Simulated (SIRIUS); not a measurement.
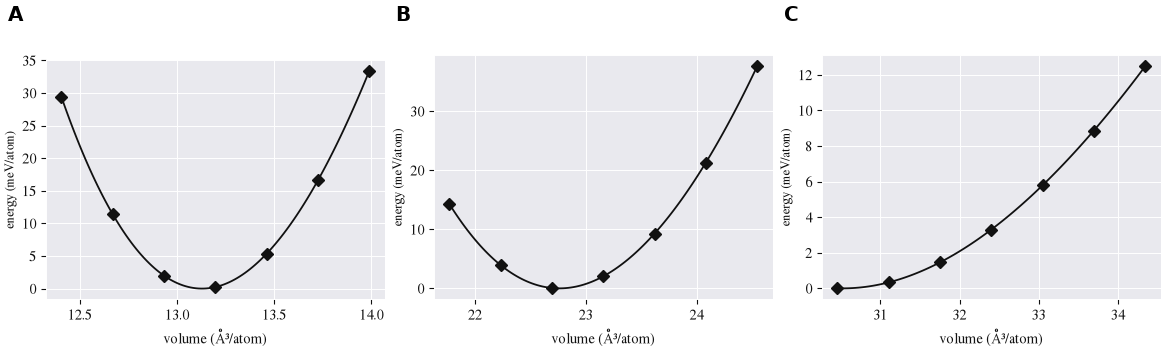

Each panel shows the energy against volume for one of these solids: AlRh, Pm-3m (No. 221); CsH, Fm-3m (No. 225); HfS₂, P-3m1 (No. 164).

Calculation (SIRIUS 7.10.0): plane-wave DFT, no spin polarisation; energies at scaled volumes of the given cell, shape and fractions fixed, counted from the fit's minimum, third-order Birch-Murnaghan fit. Level: PBEsol.

**Which panel belongs to which solid?**

A is AlRh (energy from 0.23 meV/atom to 33.35 meV/atom, V0 13.13 Å³/atom, B0 213 GPa); B is HfS₂ (energy from 0.06 meV/atom to 37.60 meV/atom, V0 22.76 Å³/atom, B0 97.8 GPa); C is CsH (energy from 0.00 meV/atom to 12.48 meV/atom, V0 30.53 Å³/atom, B0 10.1 GPa).

For CsH, limits of the calculation: the fit and the printed pressures may not fully agree, or the minimum may lie near the end of the range.

For HfS₂, limits of the calculation: the atomic fractions, and in a volume scan the shape, are frozen while scaling, which makes layered, chain and framework solids too stiff.

Cost: 3 timed runs behind this (PBEsol equation of state; inputs of 2 to 3 atoms) needed 3.1 to 8 min of wall time each, on one thread of Arm Neoverse V2. The hosts were shared with other jobs, which can slow a run.
